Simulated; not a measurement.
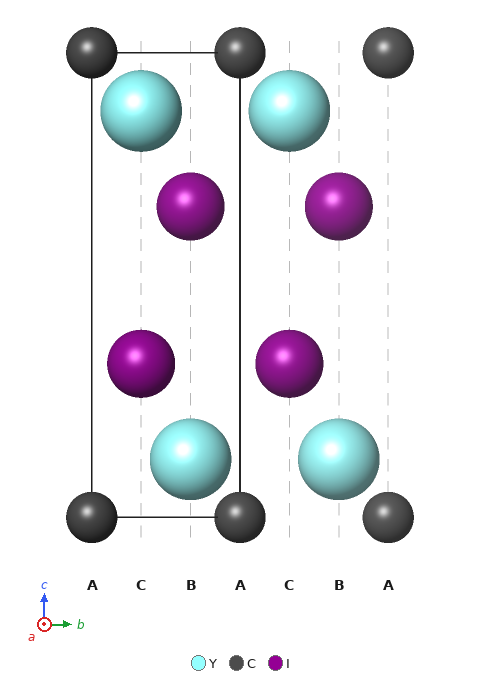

The picture looks along a close-packed row of the hexagonal mesh; c points upwards. The dashed lines mark the three columns A (0, 0), B (1/3, 2/3) and C (2/3, 1/3). The sequence starts with the first layer at or above the cell's origin.

System Y₂CI₂; source of the atomic positions: the input geometry of an electronic-structure calculation (not necessarily at equilibrium).

Q: Give the sequence of layers in one repeat, with element and column.

A: C(A) – Y(B) – I(C) – I(B) – Y(C) (five layers in 10.47 Å).

Heights of the layers:

```
layer  atoms (column)  height (Å)  to next (Å)
    1            C(A)        0.00         1.31
    2            Y(B)        1.31         2.15
    3            I(C)        3.46         3.54
    4            I(B)        7.01         2.15
    5            Y(C)        9.16         1.31
```

Timing: the PBEsol single point behind this (5 atoms in its input) took 2.7 s on 4 threads of Arm Neoverse N1, with a peak memory of 0.53 GiB. The host was shared, so the time is rough. The program was a development build.
